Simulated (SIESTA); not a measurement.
## A series of single points on GeSb₄Te₇

System: GeSb₄Te₇ (P-3m1, 12 atoms in the cell).
Method: Kohn-Sham DFT of a periodic cell, LDA, PseudoDojo 0.4 standard, converted to PSML, no spin polarisation (SIESTA 5.4.2).

The 7 runs differ only in the geometry, by an even scaling of the cell at fixed fractional positions. The structure derives from a Materials Project entry.

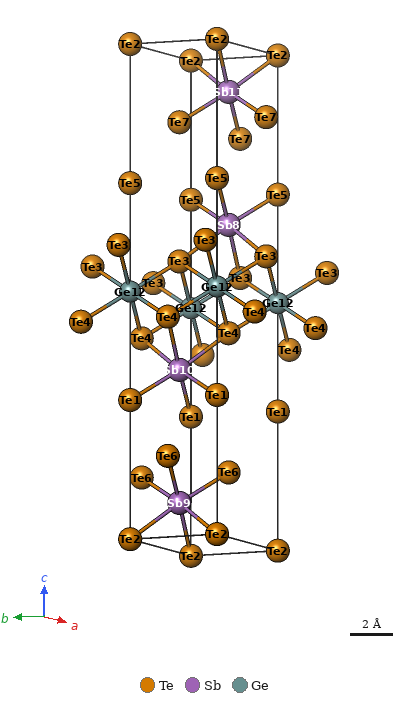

Figure 1. The structure of run 4 (ball-and-stick view of the cell of the calculation, seen at an oblique angle; bonded neighbours outside the cell are drawn too; atoms are numbered from 1 in the order of the input). An atom can appear more than once, as a periodic image.

### Input of run 4
```
SystemName                      GeSb4Te7
SystemLabel                     GeSb4Te7
NumberOfSpecies                 3
NumberOfAtoms                   12
%block ChemicalSpeciesLabel
  1  52 Te
  2  51 Sb
  3  32 Ge
%endblock ChemicalSpeciesLabel

LatticeConstant                 1.0 Ang
%block LatticeVectors
     4.2893002584     0.0000000000     0.0000000000
    -2.1446501292     3.7146429882     0.0000000000
     0.0000000000     0.0000000000    24.6377784500
%endblock LatticeVectors
AtomicCoordinatesFormat         Fractional
%block AtomicCoordinatesAndAtomicSpecies
     0.0000000000     0.0000000000     0.2810217100  1  Te
     0.0000000000     0.0000000000     0.0000000000  1  Te
     0.3333333333     0.6666666667     0.5686057000  1  Te
     0.6666666667     0.3333333333     0.4313943000  1  Te
     0.0000000000     0.0000000000     0.7189782900  1  Te
     0.6666666667     0.3333333333     0.1502681300  1  Te
     0.3333333333     0.6666666667     0.8497318700  1  Te
     0.6666666667     0.3333333333     0.6502485000  2  Sb
     0.3333333333     0.6666666667     0.0811013800  2  Sb
     0.3333333333     0.6666666667     0.3497515000  2  Sb
     0.6666666667     0.3333333333     0.9188986200  2  Sb
     0.0000000000     0.0000000000     0.5000000000  3  Ge
%endblock AtomicCoordinatesAndAtomicSpecies

%block kgrid.MonkhorstPack
    5   0   0  0.0
    0   5   0  0.0
    0   0   2  0.0
%endblock kgrid.MonkhorstPack
XC.Functional                   LDA
XC.Authors                      PW92
PAO.BasisSize                   DZP
PAO.EnergyShift                 0.003 Ry
Mesh.Cutoff                     800 Ry
OccupationFunction              FD
ElectronicTemperature           0.05 eV
MaxSCFIterations                120
SCF.MustConverge                false
SCF.Mixer.Method                Pulay
SCF.Mixer.Weight                0.25
SCF.Mixer.History               8
SCF.DM.Tolerance                5.0e-05
SCF.H.Tolerance                 1.0e-03 eV
WriteForces                     true
Charge.Mulliken                 end
%block PAO.Basis
  Te 4
  n=5 0 2
    5.613 0.000
  n=5 1 2
    7.253 0.000
  n=4 2 2
    3.260 0.000
  n=5 2 1
    7.253
  Sb 4
  n=5 0 2
    5.972 0.000
  n=5 1 2
    7.827 0.000
  n=4 2 2
    3.490 0.000
  n=5 2 1
    7.827
  Ge 4
  n=4 0 2
    5.960 0.000
  n=4 1 2
    8.098 0.000
  n=3 2 2
    3.189 0.000
  n=4 2 1
    8.098
%endblock PAO.Basis
```

Command:
```bash
siesta < GeSb4Te7.fdf > GeSb4Te7.out 2>&1
```

Run 2 differs from it as follows:
```diff
-     4.2893002584     0.0000000000     0.0000000000
-    -2.1446501292     3.7146429882     0.0000000000
-     0.0000000000     0.0000000000    24.6377784500
+     4.2313296351     0.0000000000     0.0000000000
+    -2.1156648175     3.6644389557     0.0000000000
+     0.0000000000     0.0000000000    24.3047946792
```

### Results, with one run withheld

```csv
run,volume per atom (Å³),"free energy per atom, from the lowest run given (meV)",pressure (GPa),gap on the mesh (eV)
1,30.750,3.70,1.68,0.35
2,31.405,?,?,?
3,32.059,0.00,−0.68,0.37
4,32.713,4.90,−1.69,0.38
5,33.368,13.69,−2.59,0.38
6,34.022,25.95,−3.39,0.39
7,34.676,41.34,−4.12,0.40
```

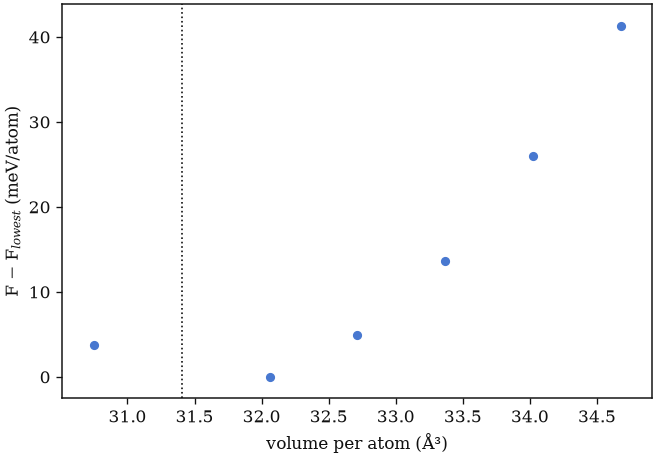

Figure 2. Free energy per atom of the runs given; the dotted line marks run 2.

What should run 2 give?

A cubic polynomial in V^(−2/3) (the Birch–Murnaghan form), fitted to the 6 runs given, misses them by under 0.01 meV per atom. With x = V^(−2/3) − 0.09742 Å⁻², it reads F = 6.8738 − 6135.4 x + 1.2077e+06 x² + 1.6949e+06 x³ (meV per atom). At run 2 it gives −0.57 meV per atom, and the run itself gives −0.57. The slope of the fit gives a pressure −dF/dV of 0.43 GPa there, and the run prints 0.43 GPa. The fit has its minimum at 31.648 Å³ per atom, where V d²F/dV² gives 54.9 GPa. Cell shape and fractional positions are held, so this is the stiffness under even scaling; the relaxed bulk modulus wasn't computed and can be far lower in a crystal of layers, chains or molecules like this one. The gap on the mesh goes, without turning, from 0.35 eV in run 1 to 0.40 eV in run 7; run 2 has 0.36 eV. These are gaps of this functional on this mesh, which can miss the band edges; they aren't the measured gap.

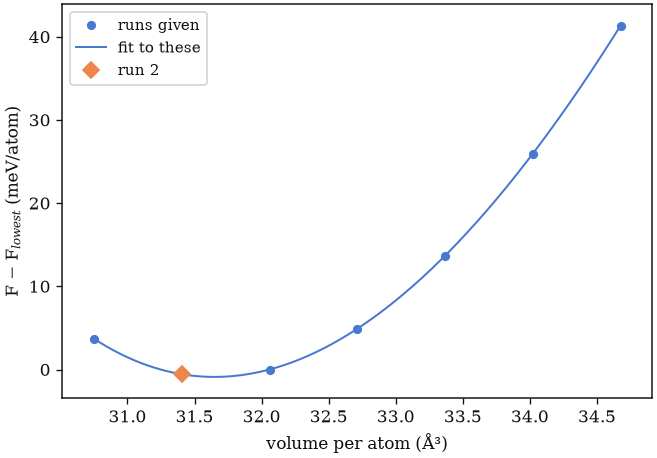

Figure 3. The fit and the withheld run.

### Some lines of the output (run 2)
```
[...]
outcell: Cell volume (Ang**3)        :    376.8568
stepf: Fermi-Dirac step function
siesta: Etot    =    -32230.125166
siesta: FreeEng =    -32230.125764
        iscf     Eharris(eV)        E_KS(eV)     FreeEng(eV)     dDmax    Ef(eV) dHmax(eV)
siesta: E_KS(eV) =           -32231.3648
siesta: E_KS - E_eggbox =    -32231.3648
siesta: Etot    =    -32231.364792
siesta: FreeEng =    -32231.365815
siesta:         Fermi =      -4.137124
siesta: Cell volume =        376.856758 Ang**3
    Orbital volume contribution        =          11.903689 eV
```

Notes: Points of doubt noted for this run: mulliken charges of long orbitals. With a small basis of atomic orbitals these values can differ much from converged plane-wave results.

Cost: 7 timed runs behind this (LDA single point; inputs of 12 atoms) took 2.7 to 3.5 min of wall time each (median 2.9 min), on one thread of Intel Xeon 6975P-C (Granite Rapids). The hosts were shared with other jobs, which can slow a run.
